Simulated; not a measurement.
The structure in question:

```yaml
crystal:
  lattice:
    - [2.90050, 0.00000, 0.00000]
    - [-1.45025, 2.51191, 0.00000]
    - [0.00000, 0.00000, 2.82900]
  atoms:
    - { symbol: W, position: [0.00000, 0.00000, 0.00000] }
    - { symbol: C, position: [0.66667, 0.33333, 0.39396] }
```

> Summarise the structure in words.

The stoichiometry is WC. The symmetry is that of P3m1 (No. 156), on a primitive hexagonal lattice. Cell content 1 W, 1 C; Z = 1. Around each W lie eight W and six C (2.83 to 2.90 Å to W, 2.01 to 2.40 Å to C). The neighbours of C are six W in a distorted trigonal prismatic arrangement at 2.01 to 2.40 Å. The bonds build a three-dimensional framework.

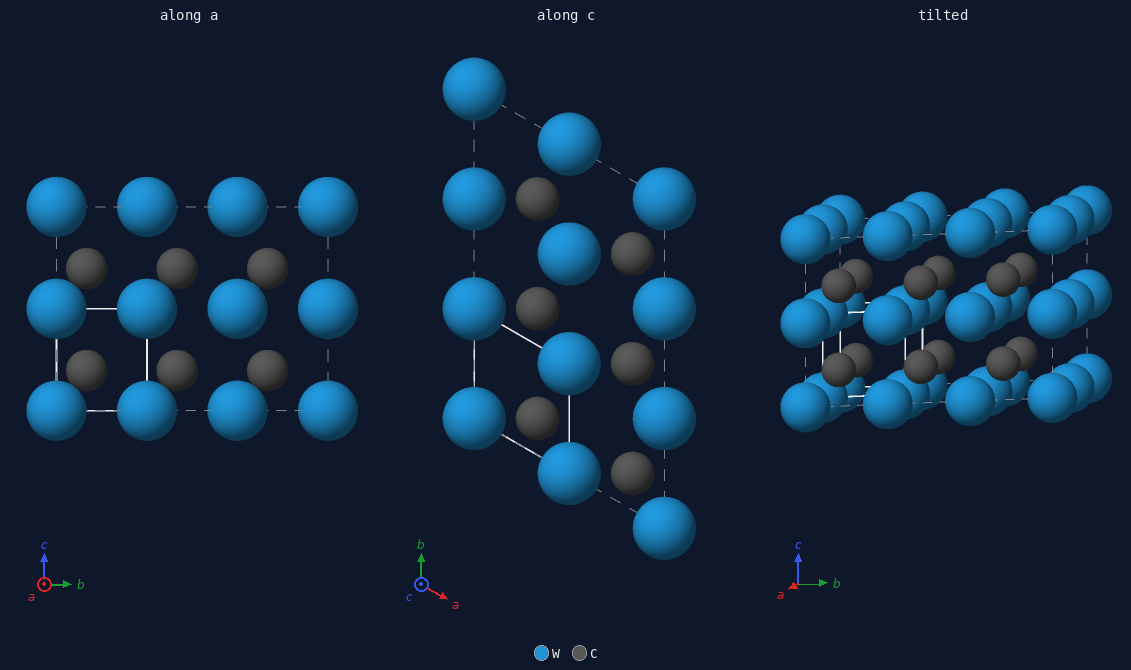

Crystal structure, spheres-only style, seen along the a axis, along the c axis and slightly off an axis. 2×3×2 cells are drawn; the solid outline is the conventional unit cell. Colours: tungsten blue, carbon dark grey.

The structure was taken from a measured structure from the Crystallography Open Database. The cell was then strained or its atoms displaced on purpose. It was run through an electronic-structure code as a DFT input.

At this level of theory the run's own cell isn't at rest (compressed, at 29 GPa and force components up to 5.0 eV/Å), so its distances can differ from those at equilibrium, the more so the softer the solid.

Run time: the PBE single point behind this (2 atoms in its input) took 5.9 s on one thread of AMD EPYC 9R45 (Zen 5), with a peak memory of 0.5 GiB. Command: `dft run input.yaml --threads 1 --pin off --max-ram 2560MiB --backend cpu --events-out ev --progress --plain --runs-dir out`. The host was shared, and the program was a development build.
